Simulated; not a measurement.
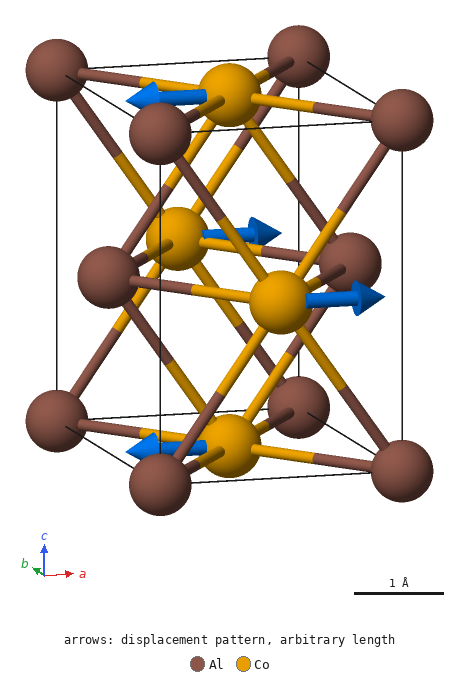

One vibrational mode of solid AlCo at the zone centre of a doubled cell. The blue arrows are the displacements of the atoms (eigenvector over the root of the mass), of arbitrary overall length and sign. A ball-and-stick model of the cell of the calculation, seen from a free direction.

These are results of an electronic-structure code, DFT PBE, scalar-relativistic, plane waves, PAW, not measurements.

Input
```yaml
crystal:
  lattice:
    - [-2.851902396, 0.0, 0.0]
    - [0.0, 2.851902396, 2.851902396]
    - [0.0, 2.851902396, -2.851902396]
  atoms:
    - { symbol: Al, position: [0.0, 0.0, 0.0] }
    - { symbol: Al, position: [0.0, 0.5, 0.5] }
    - { symbol: Co, position: [0.5, 0.5, 0.0] }
    - { symbol: Co, position: [0.5, 0.0, 0.5] }
basis:
  ecutwfc: 420
kpoints:
  mp_grid: { grid: [22, 16, 16] }
hamiltonian:
  xc: pbe
scf:
  occupations: { method: gaussian, width: 0.15 }
output:
  eigenvalues: true
phonons:
  method: fd
  supercell: [1, 1, 1]
  amplitude: 0.02
  eigenvectors: true
  dielectric: false
```

Command:
```bash
dft run input.yaml --threads 2 --pin off --max-ram 5120MiB --backend cpu --events-out ev --progress --plain --runs-dir out
```

Question: Give the character and frequency of this mode.

Answer: This is a non-degenerate mode at 232 cm⁻¹, level 2 of 5, counted from below (the three translations aside). The Al atoms stay at rest; all motion is along a of the drawn cell; atoms of one kind move against one another, with no net shift of their sublattice. It changes sign from one half of the doubled cell to the other: it belongs to the zone boundary, q = (0, 1/2, 1/2) in the reciprocal vectors of the undoubled cell.

Limits of the set-up: an element that often carries a moment was run without spin polarisation.

Timing: the PBE phonon run behind this took 5.1 min on 2 threads of AMD EPYC 7571, with a peak memory of 1.4 GiB. The host was shared, so the time is rough. The program was a development build.
